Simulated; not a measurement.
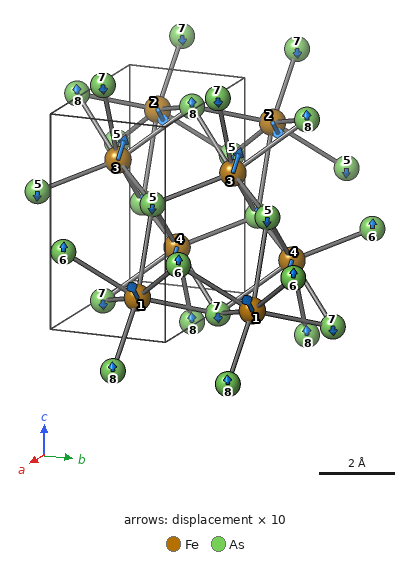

A relaxation of solid FeAs (set up in Pnma). The starting structure is drawn; blue arrows show the displacements (the part carried along by the change of the cell is left out), magnified 10 times.

The picture is a ball-and-stick view of the cell of the calculation, repeated 1 × 2 × 1 with one cell outlined, seen slightly off an axis.

Computed with DFT PBE, scalar-relativistic, plane waves, PAW.

Input
```yaml
crystal:
  lattice:
    - [5.439, 0.0, 0.0]
    - [0.0, 3.373, 0.0]
    - [0.0, 0.0, 6.028]
  atoms:
    - { symbol: Fe, position: [0.99, 0.75, 0.19], spin: 0.85 }
    - { symbol: Fe, position: [0.01, 0.25, 0.81], spin: 0.85 }
    - { symbol: Fe, position: [0.51, 0.25, 0.69], spin: 0.85 }
    - { symbol: Fe, position: [0.49, 0.75, 0.31], spin: 0.85 }
    - { symbol: As, position: [0.8, 0.75, 0.58] }
    - { symbol: As, position: [0.2, 0.25, 0.42] }
    - { symbol: As, position: [0.7, 0.25, 0.08] }
    - { symbol: As, position: [0.3, 0.75, 0.92] }
basis:
  ecutwfc: 420
kpoints:
  mp_grid: { grid: [8, 10, 6] }
hamiltonian:
  xc: pbe
scf:
  occupations: { method: gaussian, width: 0.1 }
output:
  forces: true
  stress: true
  eigenvalues: true
  populations: true
magnetization:
  spin_polarized: true
relax:
  adjacent_minimum: "off"
  f_tol: 0.005
  max_steps: 80
  cell: { stress_tol: 0.05 }
```

Launched with:
```bash
dft run input.yaml --threads 2 --pin off --max-ram 5120MiB --backend cpu --events-out ev --progress --plain --runs-dir out
```

Which element moves most?

Answer. Iron: up to 0.081 Å, against 0.029 Å for arsenic.

What happened in the run?

Answer. The largest moves relative to the cell, 0.081 Å, are those of Fe1, Fe2, Fe3 and Fe4. Fe2 goes along [−1 0 −1]. Largest moves by element: Fe 0.081 Å, As 0.029 Å. Cell: a 5.439 → 5.414 Å (−0.5 %), b 3.373 → 3.293 Å (−2.4 %), c 6.028 → 5.998 Å (−0.5 %). Volume −3.3 %. Near-neighbour distances that change, for instance: Fe1–As6 2.464 → 2.386 Å, Fe1–As5 2.568 → 2.497 Å, Fe1–As7 2.402 → 2.435 Å, Fe1–As8 2.343 → 2.317 Å. Bond angles that change, for instance: As7–Fe1–As7 89.2° → 85.1°, Fe4–As6–Fe4 89.2° → 85.1°, Fe2–As6–Fe4 121.1° → 124.5°. The space group stays Pnma (No. 62). After 5 accepted moves (6 points after the start) the energy has fallen by 21.4 meV per atom. Largest force component: 0.46 eV/Å at the start, 0.0013 eV/Å at the end. The pressure goes from −4.35 to 0.01 GPa. The SCF was repeated once at an unchanged geometry on a basis and grid sized afresh for the cell, which shifted the energy by 0.1 meV per atom at most. The run may lie on a higher electronic state than the lowest, so the end point isn't shown to be the ground-state structure.

Run time: the PBE cell relaxation behind this (8 atoms in its input) took 11 min on 2 threads of Arm Neoverse V1, with a peak memory of 1.5 GiB. The host was shared with other jobs. The program was a development build.
